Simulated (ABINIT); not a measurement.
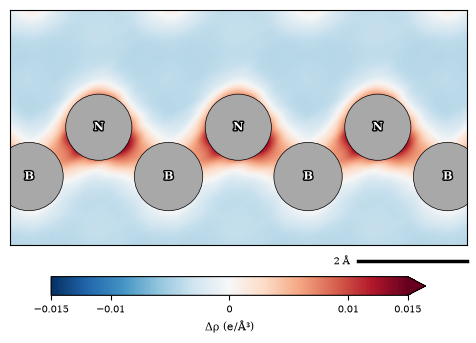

BN. Difference of the valence pseudo-densities of two functionals at the same geometry, on the (101̄) plane of the calculation cell: one of PBE and PBEsol less the other.

Both computed with ABINIT (plane waves, PAW), on the same k-point mesh. Grey discs cover the atomic cores.

Which was subtracted from which, and what does the map show?

Answer. It is PBE less PBEsol. Against PBEsol, PBE gives less density in the space between the atoms (−0.004 e/Å³ on average) and a change of +0.008 e/Å³ at the midpoint of B–N.

Wall times with 2 atoms in the input: PBE single point, 3.1 s; PBEsol single point, 5.7 s. They ran on one thread of Arm Neoverse V2. This isn't a like-for-like benchmark. The hosts were shared with other jobs, which can slow a run.
